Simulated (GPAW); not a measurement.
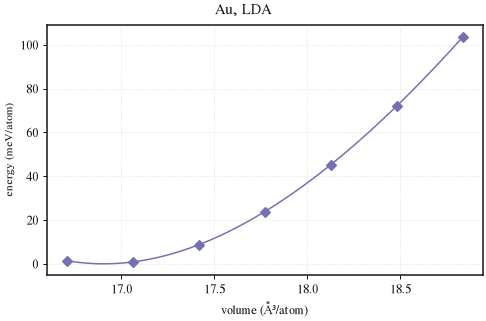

Plotted: energy against volume for Au, space group P6_3/mmc (No. 194).

Cell as given: a = 2.900 Å, b = 2.900 Å, c = 4.880 Å, α = 90.00°, β = 90.00°, γ = 120.00°; 2 atoms.

Calculation (GPAW 26.7.0): PAW DFT in plane waves, on a grid or in atomic orbitals, no spin polarisation; energies at scaled volumes of the given cell, shape and fractions fixed, counted from the fit's minimum, third-order Birch-Murnaghan fit. Level: LDA.

```tsv
setting	value
k mesh	9×9×5
occupations	Fermi–Dirac
smearing width	0.05 eV
potentials	GPAW PAW data sets (gpaw data 1.2.1)
wave cutoff	600 eV
program settings	basis pw
```

The numbers behind the figure:

```tsv
volume (Å³/atom)	energy (meV/atom)
16.70	1
17.06	1
17.42	9
17.77	24
18.13	45
18.48	72
18.84	104
```

Keep in mind: spin-orbit coupling left out, heavy elements; the atomic fractions, and in a volume scan the shape, are frozen while scaling, which makes layered, chain and framework solids too stiff.

Run time: the LDA equation of state behind this (2 atoms in its input) took 2.2 min (wall time) on one thread of Arm Neoverse V2. The host was shared with other jobs.
